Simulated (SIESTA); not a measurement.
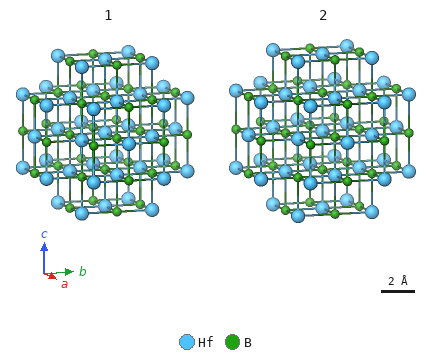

Two geometries of crystalline HfB (set up in Fm-3m), drawn at one scale. One is the start of a relaxation, the other its converged end. Style: ball-and-stick. Shown: the conventional cell (4 times the calculation's cell), slightly off an axis. Lengths and directions refer to the drawn axes.

The calculation used Kohn-Sham DFT of a periodic cell, APBE, PseudoDojo 0.4 standard, converted to PSML (SIESTA). Settings: k-point mesh 8 × 8 × 8; occupations fermi-dirac; smearing width 0.05 eV; basis DZP; no spin polarisation.

### Which geometry has the lower energy?

Structure 2 is the relaxed one. The run lets cell and atoms move. No atom moves by more than 0.005 Å relative to the cell. Cell: a = b = c 4.620 → 4.855 Å (+5.1 %). Volume +16.1 %. Near-neighbour distances that change, for instance: Hf–Hf 3.267 → 3.433 Å, B–Hf 2.310 → 2.428 Å. The space group stays Fm-3m (No. 225). Over 4 geometry steps the energy falls by 0.368 eV per cell of the calculation. All forces vanish by symmetry, so only the cell relaxes. Pressure: 33.84 GPa at the start and 0.00 GPa at the end.

Run time: the APBE cell relaxation behind this (2 atoms in its input) took 12 min of wall time on one thread of Arm Neoverse V1. Launch command: `siesta HfB.fdf > HfB.out 2>&1`. The host was shared, so the time is rough.
